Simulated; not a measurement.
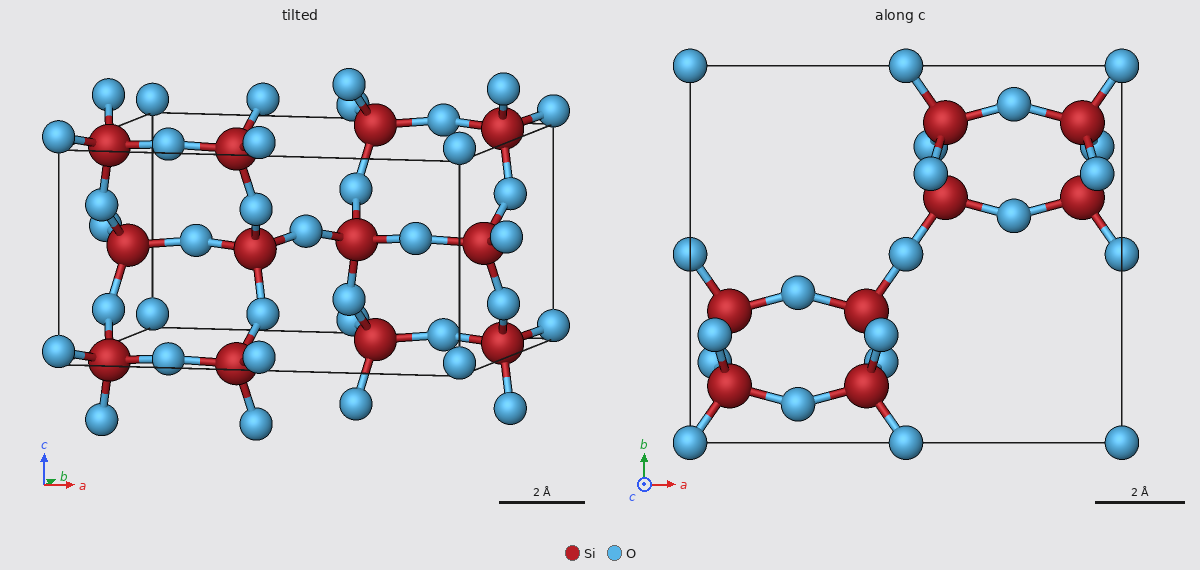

We look at a ball-and-stick model of the crystal slightly off an axis and along the c axis. The wireframe shows the conventional unit cell. A few atoms beyond the faces are included. Cell: a = 9.783 Å, b = 8.536 Å, c = 5.090 Å, α = 90.00°, β = 90.00°, γ = 90.00°.

Characterise what is shown.

- Formula: SiO$_{2}$.
- The atoms follow space group Ima2 (No. 46); the Bravais lattice is body-centred orthorhombic.
- One cell contains 8 Si, 16 O, 24 atoms in all.
- Around each Si lie four O in a tetrahedral arrangement at about 1.6 Å. Each O atom is coordinated by two Si in a bent arrangement at about 1.6 Å.
- The bonds build a three-dimensional framework.

Starting structure: a structure as deposited in the Crystallography Open Database. Earlier steps of the study, as a rule a relaxation of our own, may have changed the cell and positions, so they can lie some per cent off the listed ones. It went into a calculation with the program.

Cost: the run behind this (12 atoms in its input, 2 SCF iterations) took 13 s on 4 threads of Intel Xeon 6975P-C (Granite Rapids), with a peak memory of 0.99 GiB. The host was shared with other jobs. The program was a development build.
